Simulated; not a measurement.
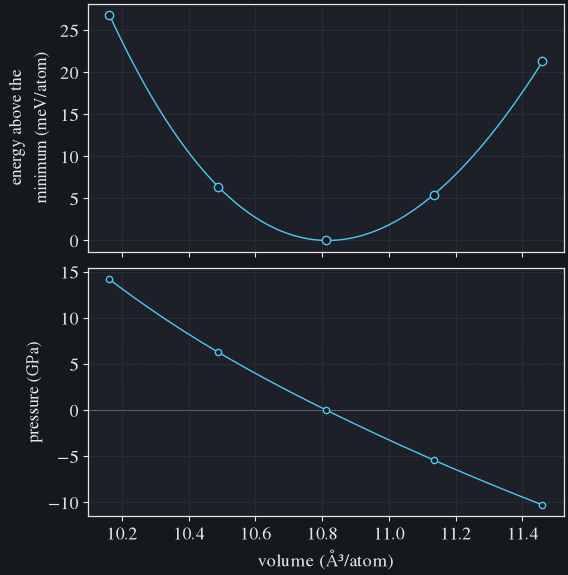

The picture above shows the energy above the minimum and pressure against volume for CoSi, space group Pm-3m (No. 221).

Structure:
```cif
data_structure
_symmetry_space_group_name_H-M 'P 1'
_symmetry_Int_Tables_number 1
_cell_length_a 2.7859
_cell_length_b 2.7859
_cell_length_c 2.7859
_cell_angle_alpha 90.000
_cell_angle_beta 90.000
_cell_angle_gamma 90.000
_cell_volume 21.62
loop_
_atom_site_label
_atom_site_type_symbol
_atom_site_fract_x
_atom_site_fract_y
_atom_site_fract_z
_atom_site_occupancy
Co1 Co 0.00000 0.00000 0.00000 1
Si1 Si 0.50000 0.50000 0.50000 1
```

Computed with an electronic-structure code: third-order Birch-Murnaghan fit to density functional energies at scaled volumes of the given relaxed cell, shape and atoms relaxed at each volume (as far as symmetry leaves them free); energies count from the fitted minimum; plane waves with PAW datasets, Γ-centred k mesh. Level: PBE, collinear spin. The state reached is ferromagnetic.

- wave cutoff: 420 eV
- k mesh: 16×16×16
- occupations: Gaussian
- smearing width: 0.1 eV

What equilibrium volume and bulk modulus follow from the curve?

A third-order Birch–Murnaghan fit gives V0 = 10.82 Å³/atom, B0 = 196 GPa and B′ = 4.0.

How does the pressure vary with volume?

It falls from 14.17 GPa at volume 10.163 Å³/atom to −10.28 GPa at 11.460 Å³/atom, and changes sign near 10.81 Å³/atom.

Wall-clock times with 2 atoms in the input, where recorded: PBE single point (4 runs), 10 to 12 s each on one thread (processor not recorded); PBE cell relaxation, 22 s on 2 threads of AMD EPYC 7B13 (Zen 3). Each time covers all that its run computed. Some hosts were shared, so the times are rough. The program was a development build.
